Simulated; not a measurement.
Geometry relaxation, with input and output: C (part 2 of 2)

The same run, continued: C (2 atoms in the cell); DFT PBE+D3(BJ), scalar-relativistic, plane waves, PAW, PAW set soft_1, no spin polarisation; cutoff 420 eV, 14×14×14 k-mesh, Gaussian smearing of 0.02 eV. The structure derives from an entry of the Crystallography Open Database.

Geometry of the input (Å; fractional positions):
```
0.0000  2.1270  3.3480
1.2280  0.0000  3.3480
1.2280  2.1270  0.0000
C  0.1667  0.8333  0.1667
C  0.8333  0.1667  0.8333
```

## What the program printed, continued
```
SCF iter   1: F=—  HF=-502.167950 eV  |F-HF|=—  |Δ(HF+E_count)|=         —  Δρ=1.56e-4  dr2=5.95e-6  ethr=9.51e-8  ⟨swp⟩=2.0  Hψ=31107  notcnv=0
preconditioner: auto → none  [insulator: Δε(μ)=0.418 eV  Ē_g=18.366 eV  σ=0.020 eV  W_gap=1.00  n_scr=2 (ndim 8)  ℏωp=24.8 eV  f_vac=0.009  D(μ)=0.00/eV (n_scr^D=0)  ε∞_Penn≈2.8]
SCF iter   2: F=—  HF=-502.167951 eV  |F-HF|=—  |Δ(HF+E_count)|=   1.67e-6  Δρ=7.16e-5  dr2=1.19e-6  ethr=7.44e-8  ⟨swp⟩=1.9  Hψ=4542  notcnv=0
iter 3 did not close the SCF: its close was put off for the readings that it lacked (scf_convergence_deferred on its scf_iter line)
SCF iter   3: F=-502.167951 eV  HF=-502.167951 eV  |F-HF|=5.56e-9  |Δ(HF+E_count)|=   2.01e-7  Δρ=7.84e-6  dr2=6.02e-9  ethr=1.49e-8  ⟨swp⟩=2.8  Hψ=5157  notcnv=0
iter 4 did not close the SCF: its close was put off for the readings that it lacked (scf_convergence_deferred on its scf_iter line)
SCF iter   4: F=-502.167951 eV  HF=-502.167951 eV  |F-HF|=2.70e-11  |Δ(HF+E_count)|=   5.74e-9  Δρ=3.54e-7  dr2=8.12e-12  ethr=7.52e-11  ⟨swp⟩=2.6  Hψ=4786  notcnv=0
iter 5 did not close the SCF: its close was put off for the readings that it lacked (scf_convergence_deferred on its scf_iter line)
SCF iter   5: F=-502.167951 eV  HF=-502.167951 eV  |F-HF|=1.14e-12  |Δ(HF+E_count)|=  3.55e-11  Δρ=6.66e-8  dr2=3.07e-13  ethr=1.00e-12  ⟨swp⟩=1.9  Hψ=4097  notcnv=0
iter 6 did not close the SCF: its close was put off for the readings that it lacked (scf_convergence_deferred on its scf_iter line)
SCF iter   6: F=-502.167951 eV  HF=-502.167951 eV  |F-HF|=0.00e0  |Δ(HF+E_count)|=  1.36e-12  Δρ=3.15e-9  dr2=7.62e-16  ethr=1.00e-12  ⟨swp⟩=1.0  Hψ=3424  notcnv=0
SCF iter   7: F=-502.167951 eV  HF=-502.167951 eV  |F-HF|=1.14e-13  |Δ(HF+E_count)|=  1.14e-13  Δρ=2.50e-9  dr2=7.83e-16  ethr=1.00e-12  ⟨swp⟩=3.3  Hψ=11789  notcnv=0
SCF 7 converged in 7 iterations: F = -502.167951 eV  dr2 = 7.83e-16
relax step   7: F+E_penalty+E_count = -502.16795099 eV  Δ(F+E_penalty+E_count) = +4.772e-5 eV  max|allowed force component| = 3.952e-4 eV/Å  Δτ_max = 0.0000 Å  P = +0.001 GPa  Ω = 17.905 Å³  energy of the carried Pulay correction = -5.222e-5 eV  (7 SCF iters, accepted)
iter 1 solved again at ethr=7.08e-8 eV; its pass at ethr=3.10e-3 eV (dr2=5.66e-6 eV) is discarded
SCF iter   1: F=—  HF=-502.168009 eV  |F-HF|=—  |Δ(HF+E_count)|=         —  Δρ=8.67e-6  dr2=1.35e-9  ethr=7.08e-8  ⟨swp⟩=3.4  Hψ=33407  notcnv=0
eigensolver tolerance schedule: the retry pair's looser diagonalisation over-reported the residual by 4195.85 of it (diagonalisation noise at 0.11 of the residual, at the tolerance the schedule requests for it); recorded, not acted on — ethr = c·dr2/N_el stays at c = 1.0e-1
preconditioner: auto → none  [insulator: Δε(μ)=0.419 eV  Ē_g=18.367 eV  σ=0.020 eV  W_gap=1.00  n_scr=2 (ndim 8)  ℏωp=24.8 eV  f_vac=0.009  D(μ)=0.00/eV (n_scr^D=0)  ε∞_Penn≈2.8]
SCF iter   2: F=—  HF=-502.168012 eV  |F-HF|=—  |Δ(HF+E_count)|=   3.21e-6  Δρ=4.30e-6  dr2=2.86e-10  ethr=1.69e-11  ⟨swp⟩=2.8  Hψ=5622  notcnv=0
iter 3 did not close the SCF: its close was put off for the readings that it lacked (scf_convergence_deferred on its scf_iter line)
SCF iter   3: F=-502.168012 eV  HF=-502.168012 eV  |F-HF|=1.42e-10  |Δ(HF+E_count)|=   2.06e-8  Δρ=4.19e-7  dr2=4.63e-12  ethr=3.57e-12  ⟨swp⟩=2.1  Hψ=5073  notcnv=0
iter 4 did not close the SCF: its close was put off for the readings that it lacked (scf_convergence_deferred on its scf_iter line)
SCF iter   4: F=-502.168012 eV  HF=-502.168012 eV  |F-HF|=1.08e-12  |Δ(HF+E_count)|=  1.43e-10  Δρ=4.23e-8  dr2=2.75e-13  ethr=1.00e-12  ⟨swp⟩=1.0  Hψ=3443  notcnv=0
iter 5 did not close the SCF: its close was put off for the readings that it lacked (scf_convergence_deferred on its scf_iter line)
SCF iter   5: F=-502.168012 eV  HF=-502.168012 eV  |F-HF|=5.68e-14  |Δ(HF+E_count)|=  1.14e-12  Δρ=4.83e-9  dr2=2.66e-15  ethr=1.00e-12  ⟨swp⟩=1.0  Hψ=3424  notcnv=0
iter 6 did not close the SCF: its close was put off for the readings that it lacked (scf_convergence_deferred on its scf_iter line)
SCF iter   6: F=-502.168012 eV  HF=-502.168012 eV  |F-HF|=0.00e0  |Δ(HF+E_count)|=  1.71e-13  Δρ=1.35e-9  dr2=2.11e-16  ethr=1.00e-12  ⟨swp⟩=1.0  Hψ=3424  notcnv=0
SCF iter   7: F=-502.168012 eV  HF=-502.168012 eV  |F-HF|=1.14e-13  |Δ(HF+E_count)|=    0.00e0  Δρ=3.64e-10  dr2=2.21e-17  ethr=1.00e-12  ⟨swp⟩=2.3  Hψ=9953  notcnv=0
SCF 8 converged in 7 iterations: F = -502.168012 eV  dr2 = 2.21e-17
relax step   8: F+E_penalty+E_count = -502.16801215 eV  Δ(F+E_penalty+E_count) = -6.116e-5 eV  max|allowed force component| = 3.921e-4 eV/Å  Δτ_max = 0.0000 Å  P = +0.003 GPa  Ω = 17.905 Å³  stress off target by 1.30e-2 GPa  SCF on the basis re-selected at this cell (its energy is not comparable with the rows above)  (7 SCF iters)
```

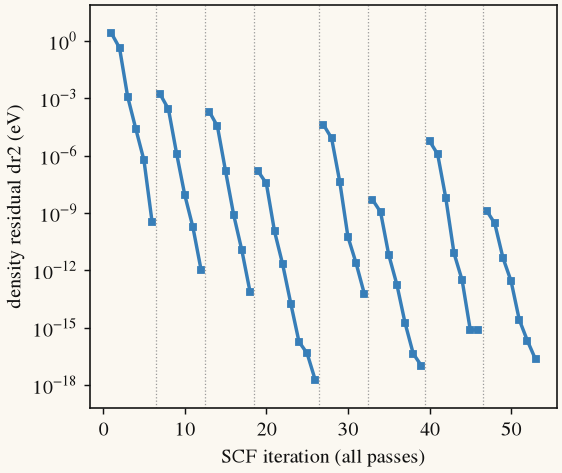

*Convergence of the self-consistent field: density residual dr2 against the SCF iteration. The dotted lines part the SCF passes of the relaxation: geometry steps, rejected trials and re-solves on a re-selected basis.*

The 8 passes take 6 to 8 iterations each, 53 in all.

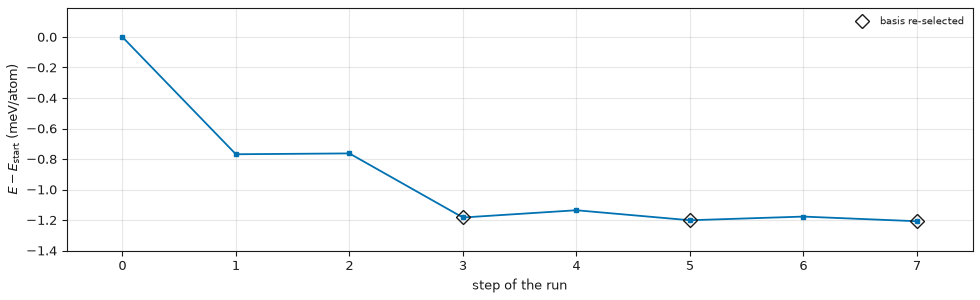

*Progress of the relaxation, step by step (the first geometry is step 0 here and step 1 in the log).*

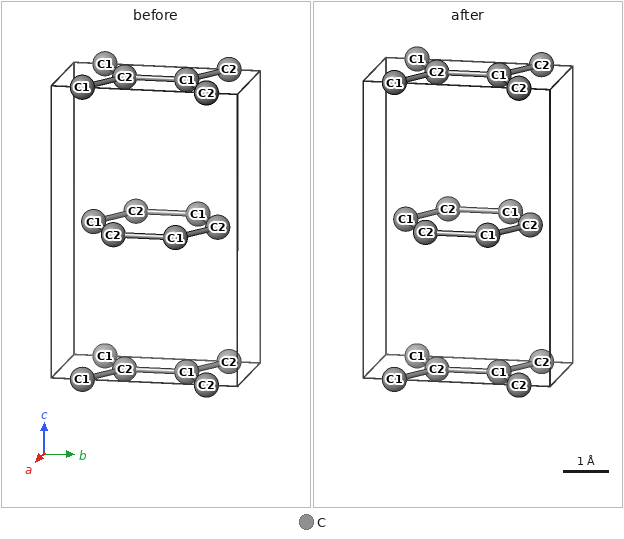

*Before (left) and after (right) the relaxation, at one scale (ball-and-stick view of the cell 4 times as large as that of the calculation, set on its symmetry axes, seen slightly off an axis).*

Over 4 geometry steps the energy falls by 1.2 meV per atom. Largest force component: 0.031 eV/Å at the start, 0.00039 eV/Å at the end. Pressure: 3.37 GPa at the start and 0.00 GPa at the end. 2 further SCFs at an unchanged geometry re-selected the plane-wave basis for the new cell. No atom moves by more than 0.005 Å relative to the cell. Cell: a 2.456 → 2.465 Å (+0.4 %), b 4.254 → 4.269 Å (+0.4 %), c 6.696 → 6.806 Å (+1.6 %). Volume +2.4 %. Among the contacts that change: C1–C2 1.418 → 1.423 Å. The space group stays Fmmm (No. 69). The energy change given includes the shifts at the re-selections in mid-walk, which come without any move. A last SCF at the same geometry on a re-selected plane-wave basis shifts the energy by next to nothing (0.0 meV per atom). (Atoms are counted from 1 in the order of the input.)

```
basis re-selected at this cell: Δ(F+E_penalty+E_count) = -6.116e-5 eV, ΔP = +0.002 GPa vs the last step (what re-selecting the basis moved, of the pressure what is left beyond the Pulay correction that the steps carried, after the strain that the cell walked since its last selection, with what the two solves' SCF thresholds leave and, on support functions, any second-order correction that the steps lacked; it is no measure of the basis error at this ecutwfc). This SCF's stress stands 1.30e-2 GPa from its target on what of the cell is left free (relax.cell.stress_tol is 5.00e-2 GPa) and its largest allowed force component is 3.92e-4 eV/Å (relax.f_tol is 5.00e-3 eV/Å): within both
SCF converged after 7 iterations
Free energy (F): -502.168012 eV
Harris-Foulkes:  -502.168012 eV  (|F-HF|=1.14e-13)
Internal energy: -502.168012 eV  (E = F + TS)
E sigma→0 (E₀):  -502.168012 eV
Fermi energy:    7.104708 eV
--- Per-component energies (eV) ---
  E_band       = -18.252421
  E_kinetic    = 177.140576
  E_local      = -300.774071  (includes V_loc(G=0)·N_el)
  E_nonlocal   = 46.888892
  E_hartree    = 94.948791
  E_xc         = -93.959458
  E_vxc        = -115.716354  (∫ρ·V_xc dr)
  E_paw        = -200.202711  (= ΣΔE_a)
  E_vpaw       = -15.689079  (= ΣTr[D̂ρ^β])
  E_aug_tail   = 0.000032  (compensation charges beyond the density's cutoff)
  E_ewald      = -225.902626
  E_disp       = -0.307438  (pairwise vdW)
  E_smearing   = -0.000000  (= −TS)
  E_closure    = 0.000000  (closes the sum)
  Σ components = -502.168012   (vs F -502.168012, Δ=0.00e0)
--- Forces (eV/Å), atoms counted from 1 ---
  atom   1  C      0.00000000     0.00039213     0.00000000
  atom   2  C      0.00000000    -0.00039213     0.00000000
  max |Σ_I F_I| component: 0.00e0 eV/Å
--- Stress (GPa, compression-positive) ---
        0.000038       0.000000       0.000000
        0.000000      -0.004988       0.000000
        0.000000       0.000000       0.012983
  P = ⅓ Tr σ = 0.0027 GPa (0.027 kbar)
--- Band table (eV; the first three rows and the last of 428) ---
  k-point 0: bands = ["-12.7972", "0.2133", "3.8397", "3.8463", "11.0212", "15.1897", "15.2710", "18.2231"]
  k-point 1: bands = ["-12.6725", "0.3240", "3.3630", "3.5871", "11.2289", "15.3027", "15.7283", "17.7816"]
  k-point 2: bands = ["-12.2997", "0.6575", "2.1006", "2.9561", "11.8458", "15.3035", "16.5717", "17.1276"]
  k-point 427: bands = ["-12.5281", "-1.6152", "3.8147", "3.8505", "15.1796", "15.2215", "17.0673", "18.3496"]
--- Relaxed structure (5 steps of the walk, 5 accepted, 3 SCFs on fresh bases) ---
  F+E_penalty+E_count = -502.16801215 eV   max|allowed force component| = 3.921e-4 eV/Å   (the final SCF, on the basis selected at the relaxed cell)
  cell:  # Å, volume = 17.9055 Å³
    - [0.0, 2.134549826998202, 3.4030701021527374]
    - [1.2324752580208873, 0.0, 3.4030701021527374]
    - [1.2324752580208873, 2.134549826998202, 0.0]
  atoms:
    - { symbol: C, position: [0.16673060206459567, 0.8332693979354043, 0.16673060206459567] }
    - { symbol: C, position: [0.8332693979354044, 0.16673060206459556, 0.8332693979354044] }
```

## Trajectory as extended XYZ (Å, eV, eV/Å), 8 frames, from step=1 to step=8
```
2
Lattice="0.0000 2.1270 3.3480 1.2280 0.0000 3.3480 1.2280 2.1270 0.0000" Properties=species:S:1:pos:R:3:forces:R:3 step=1 energy=-502.16560 pressure_GPa=3.37
C     1.2280    0.7090    3.3480    0.0000   0.0311   0.0000
C     1.2280    3.5450    3.3480    0.0000  -0.0311   0.0000
2
Lattice="0.0000 2.1323 3.3784 1.2312 0.0000 3.3784 1.2312 2.1323 0.0000" Properties=species:S:1:pos:R:3:forces:R:3 step=2 energy=-502.16713 pressure_GPa=0.92
C     1.2312    0.7109    3.3784    0.0000   0.0144   0.0000
C     1.2312    3.5536    3.3784    0.0000  -0.0144   0.0000
2
Lattice="0.0000 2.1344 3.3886 1.2324 0.0000 3.3886 1.2324 2.1344 0.0000" Properties=species:S:1:pos:R:3:forces:R:3 step=3 energy=-502.16712 pressure_GPa=0.02
C     1.2324    0.7117    3.3886    0.0000   0.0035   0.0000
C     1.2324    3.5571    3.3886    0.0000  -0.0035   0.0000
2
Lattice="0.0000 2.1344 3.3886 1.2324 0.0000 3.3886 1.2324 2.1344 0.0000" Properties=species:S:1:pos:R:3:forces:R:3 step=4 energy=-502.16796 pressure_GPa=0.09
C     1.2324    0.7117    3.3886    0.0000   0.0035   0.0000
C     1.2324    3.5571    3.3886    0.0000  -0.0035   0.0000
2
Lattice="0.0000 2.1346 3.3987 1.2325 0.0000 3.3987 1.2325 2.1346 0.0000" Properties=species:S:1:pos:R:3:forces:R:3 step=5 energy=-502.16787 pressure_GPa=-0.01
C     1.2325    0.7118    3.3987    0.0000  -0.0003   0.0000
C     1.2325    3.5573    3.3987    0.0000   0.0003   0.0000
2
Lattice="0.0000 2.1346 3.3987 1.2325 0.0000 3.3987 1.2325 2.1346 0.0000" Properties=species:S:1:pos:R:3:forces:R:3 step=6 energy=-502.16800 pressure_GPa=-0.00
C     1.2325    0.7118    3.3987    0.0000  -0.0003   0.0000
C     1.2325    3.5573    3.3987    0.0000   0.0003   0.0000
2
Lattice="0.0000 2.1345 3.4031 1.2325 0.0000 3.4031 1.2325 2.1345 0.0000" Properties=species:S:1:pos:R:3:forces:R:3 step=7 energy=-502.16795 pressure_GPa=0.00
C     1.2325    0.7118    3.4031    0.0000   0.0004   0.0000
C     1.2325    3.5573    3.4031    0.0000  -0.0004   0.0000
2
Lattice="0.0000 2.1345 3.4031 1.2325 0.0000 3.4031 1.2325 2.1345 0.0000" Properties=species:S:1:pos:R:3:forces:R:3 step=8 energy=-502.16801 pressure_GPa=0.00
C     1.2325    0.7118    3.4031    0.0000   0.0004   0.0000
C     1.2325    3.5573    3.4031    0.0000  -0.0004   0.0000
```

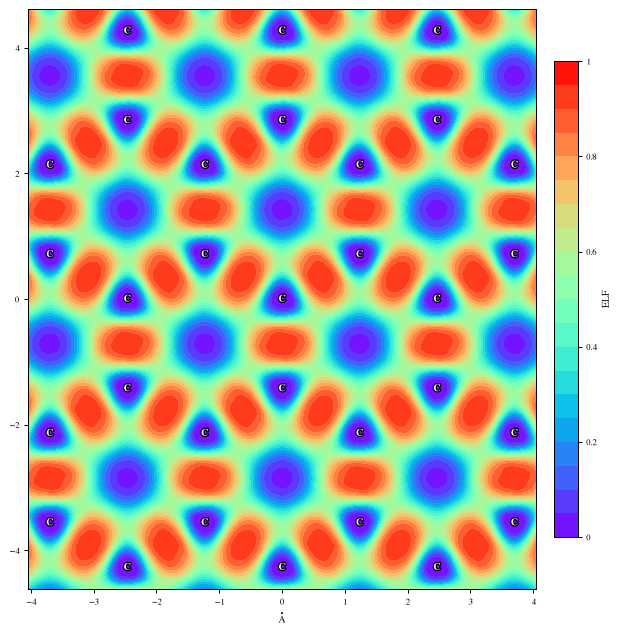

*Electron localisation function on the (001) plane of the conventional cell.*

The plotted fields are those of the smooth pseudo-waves, so they aren't physical inside the PAW spheres.

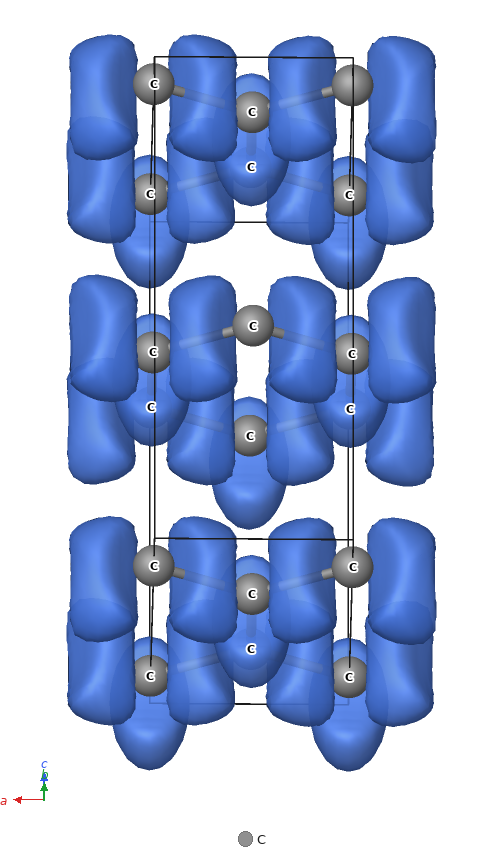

*Isosurface of the electron localisation function at 0.7 (blue), seen at an oblique angle. Only the valence region is drawn (cores and ρ < 0.01 e/Å³ removed). Sticks mark near contacts. The outline is the cell set on symmetry axes.*

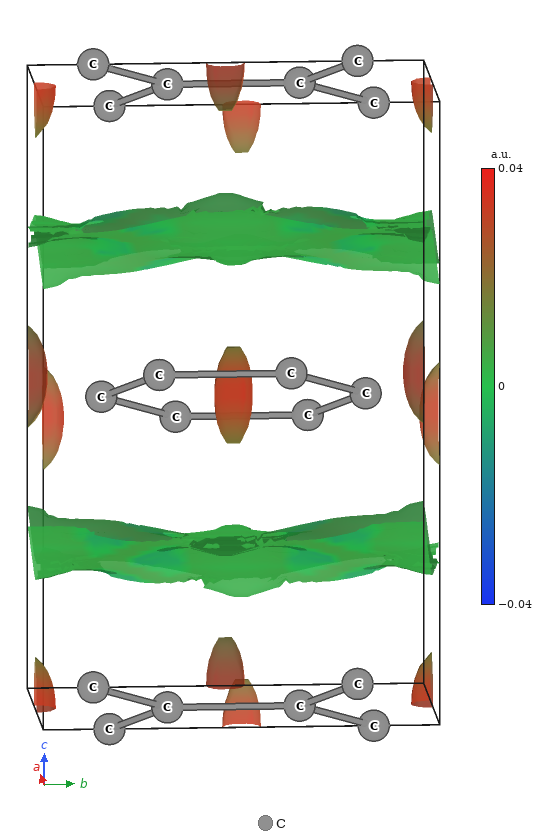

*Non-covalent interaction (NCI) plot: the surface where the reduced density gradient is 0.5, for densities under 0.05 a.u., coloured by sign(λ₂)ρ; seen at an oblique angle. The outline is the cell set on symmetry axes.*

Sheets between layers or molecules: weak, van der Waals-like contact (green) (×2)

## Summary

```tsv
quantity	value
outcome	converged
space group (tolerance 0.01 Å)	Fmmm (69)
electrons treated	8
free energy	−502.1680 eV
Fermi energy	7.105 eV
gap on the k-point mesh	0.42 eV
pressure	0.00 GPa
final volume	17.91 Å³
largest force (length of the vector) at the end	under 0.001 eV/Å
final cell	a = 4.017 Å, b = 3.619 Å, c = 2.465 Å, α = 80.20°, β = 62.60°, γ = 37.20°
hardware	4 threads of Arm Neoverse V1, 24 GiB of memory available, shared host
wall time	13 s (CPU time 51 s)
peak memory	0.37 GiB
```
